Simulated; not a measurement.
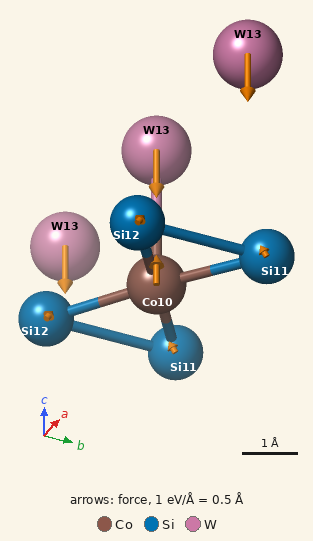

Starting geometry of a slab of composition Co₄Si₈W (cut from the Fm-3m phase) with the computed forces as orange arrows. The picture is a ball-and-stick view of the atoms within 4.2 Å of the atom that moves most (axes of the 2 × 2 repeat of the cell, outlined in the plane, without the vacuum), seen from a free direction.

Case: W put at a top Co site. The slab is the (1 1 0) face of CoSi2 with W on it. 6 atoms are held fixed.

Theory: DFT PBEsol, scalar-relativistic, plane waves, PAW. (plane-wave cutoff 420 eV; k-point mesh 8 × 6 × 1; occupations gaussian; smearing width 0.1 eV; collinear spin; dipole correction; atoms relaxed in a fixed cell; force threshold 0.03 eV/Å; at most 70 steps)

**What follows when this structure is relaxed?**

It isn't relaxed: the largest force vector, on W13, is 2.04 eV/Å. The final displacements follow the starting forces only in part (cosine between the two patterns 0.57). W13 moves most: 1.32 Å along the normal (−c). By element the largest moves are W 1.32 Å, Co 0.58 Å, Si 0.38 Å. The cell doesn't change. Near-neighbour distances that change, for instance: Si11–W13 3.738 → 2.623 Å, Co10–W13 2.880 → 2.135 Å, Co10–Si11 2.299 → 2.475 Å, Si11–Si12 2.649 → 2.687 Å. New near contacts form: Si11–W13 (3.74 → 2.62 Å), Si12–W13 (3.74 → 2.62 Å). After 9 accepted moves (11 points after the start) the energy has fallen by 2.627 eV per cell of the calculation. The largest force component left free by the constraints goes from 2 to 0.013 eV/Å. The line search rejected the trial step at point 8 of the run, counted from 0. 1 step only repeated the SCF at the same geometry. The program noted that the starting moments weren't kept. The run took 29 min on 2 threads of Arm Neoverse V2, on a shared host, peak memory 1.6 GiB.

Limits of the set-up: the periodic images lie only 3.8 Å apart, so the values are limited by the cell's size.
